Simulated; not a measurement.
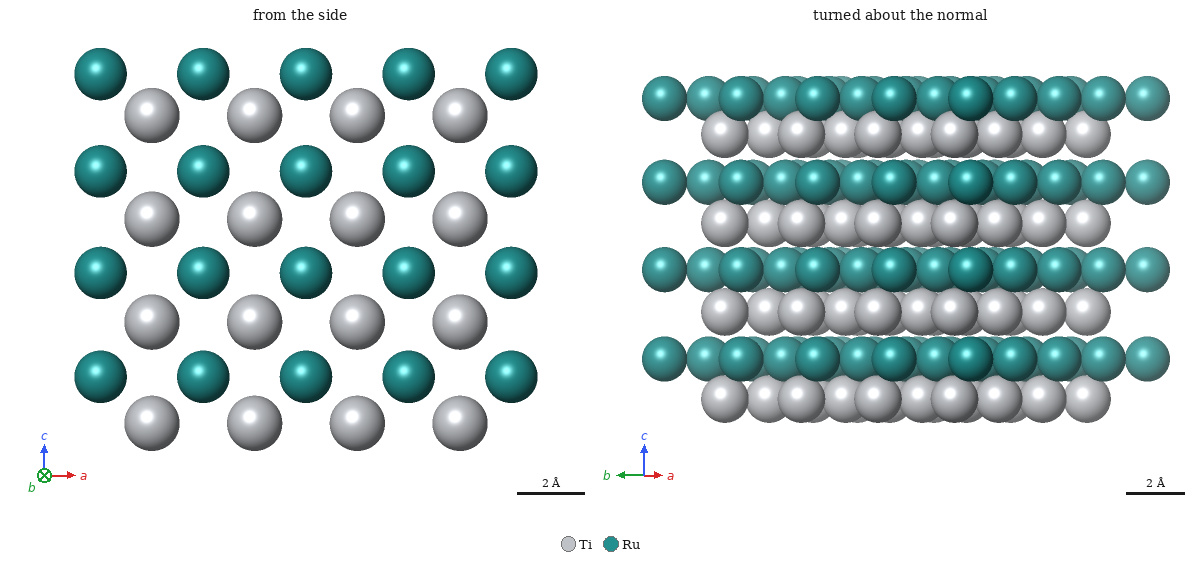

A spheres-only picture of a periodic slab, seen from the side and turned about the normal. The surface normal points up in side views; the vacuum is left out. 4×4 cells are drawn in the plane, with atoms at the edges repeated.

The cell holds 4 Ti, 4 Ru. The slab was cut from bulk TiRu (Pm-3m).

Which elements lie outermost on each side?

The top face ends in Ru, the bottom face in Ti. The faces differ, so the slab can carry a dipole.

What is the thickness of the slab?

About 10 Å from the lowest to the highest atom.

Go down through the slab and list the planes.

Eight planes: Ru / Ti / Ru / Ti / Ru / Ti / Ru / Ti.

What is the orientation of the surface?

(1 0 0).

The calculation: DFT PBE, scalar-relativistic, plane waves, PAW, with a cutoff energy of 420 eV, k-point mesh 11×11×1, Gaussian smearing of 0.1 eV, no spin polarisation.

State the work functions.

4.04 eV at the top and 3.86 eV at the bottom.

The structure comes from a structure based on an entry of the Crystallography Open Database, from which, or from its relaxed cell, a slab was cut. The atoms were relaxed in a fixed cell with DFT PBE, scalar-relativistic, plane waves, PAW.

Timing: the PBE relaxation behind this (8 atoms in its input) took 7.2 min (wall time) on one thread (processor not recorded). Launch command: `dft run input.yaml --threads 1 --pin off --max-ram 3072MiB --backend cpu --events-out ev --progress --plain --runs-dir out`. The program was a development build.
